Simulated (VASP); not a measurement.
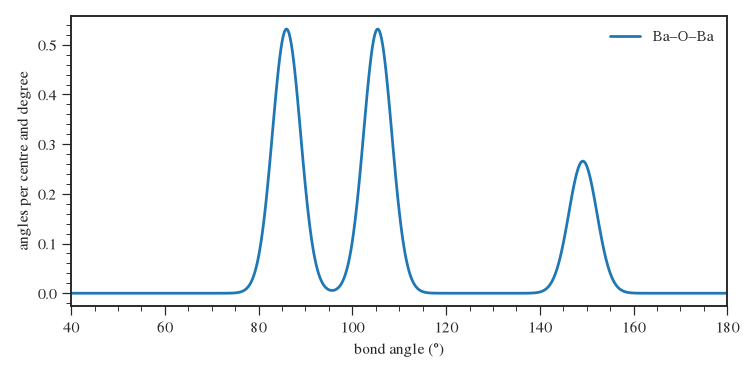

Bond-angle distributions computed from the structure of BaO₂; each angle is a Gaussian of σ = 3.0°. Bonds counted: Ba–O up to 3.39 Å. It is based on an entry of the Crystallography Open Database, as set up for an electronic-structure calculation.

Where do the angles cluster?

Ba–O–Ba: 86° (4 per centre); 105° (4 per centre); 149° (2 per centre)

The structure has space group I4/mmm (No. 139); other forms of this composition would give other results.

Timing: the PBE single point behind this (3 atoms in its input) took 2.3 min of wall time on one MPI rank of Intel Xeon Platinum 8488C (Sapphire Rapids). The host was shared with other jobs, which can slow a run.
